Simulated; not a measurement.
The calculation's input:

```
crystal:
  lattice:
    - [0.0, -3.1991498634, 0.0]
    - [1.5995749317, -1.5995749317, -2.5255836746]
    - [4.7987247951, -1.5995749317, 2.5255836746]
  atoms:
    - { symbol: Sn, position: [0.5603663802, 0.5739895982, 0.4928274674] }
    - { symbol: Sn, position: [-0.0603663802, -0.0739895982, 0.0071725326] }
basis:
  ecutwfc: 420
kpoints:
  mp_grid: { grid: [16, 16, 16] }
hamiltonian:
  xc: lda
  pseudopotentials: { kind: paw }
scf:
  occupations: { method: gaussian, width: 0.15 }
output:
  forces: true
  stress: true
  eigenvalues: true
  write_density: true
  write_potential: true
  elf: true
  volumetric_format: npy
```

Launched as:

```sh
dft run input.yaml --threads 1 --pin off --max-ram 2048MiB --backend cpu --events-out ev --progress --plain --runs-dir out
```

Below, planes, directions and counts refer to the conventional cell (a = 3.20 Å, b = 3.39 Å, c = 5.65 Å, α = 78.40°, β = 73.57°, γ = 61.85°).

Space group P-1; not relaxed (largest force 0.4 eV/Å).

Method: DFT LDA, scalar-relativistic, plane waves, PAW.

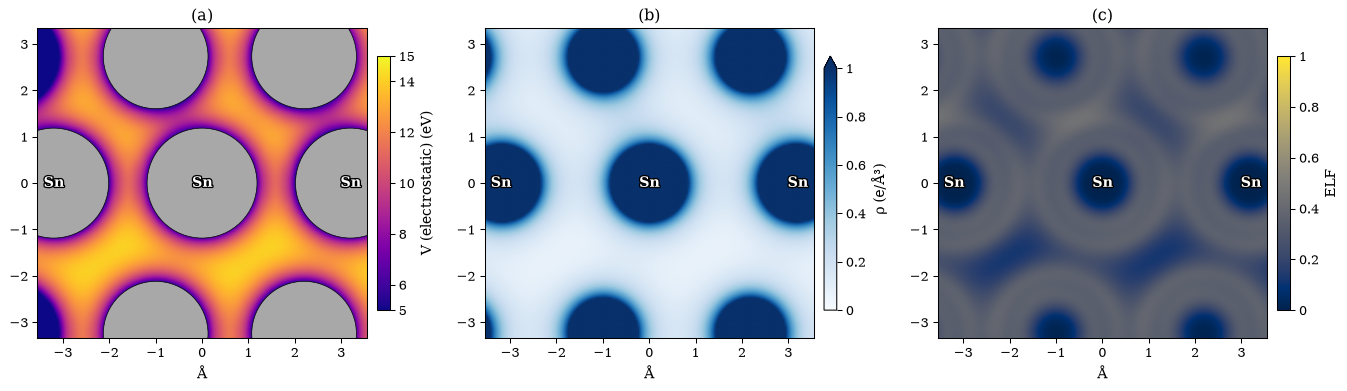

Sn. (a) electrostatic potential energy of an electron; (b) valence charge density (pseudo); (c) electron localisation function on the (011) plane of the conventional cell. Grey discs cover the atomic cores in the potential map.

In a PAW calculation such maps are meaningful between the atoms, not at the nuclei.

Interpret the plot.

Atoms in the plane: Sn. Atoms just off the plane (Sn, 0.4 Å away) can leave unmarked features too. Sn–Sn (3.20 Å): the density is about 0.18 e/Å³ at the midpoint; the ELF is about 0.35 at the midpoint. Between the atoms the lowest density in this plane is 0.07 e/Å³. Outside the cores the potential energy rises away from the atoms and is highest about 2.0 Å from the nearest atoms; its zero is arbitrary.

Does the calculation make it a metal, or give it a gap?

It has no gap at the Fermi level at this level of theory.

The LDA single point behind this (2 atoms in its input) took 3.5 min of wall time on one thread of Arm Neoverse N1, with a peak memory of 1.5 GiB. The host was shared, and the program was a development build.
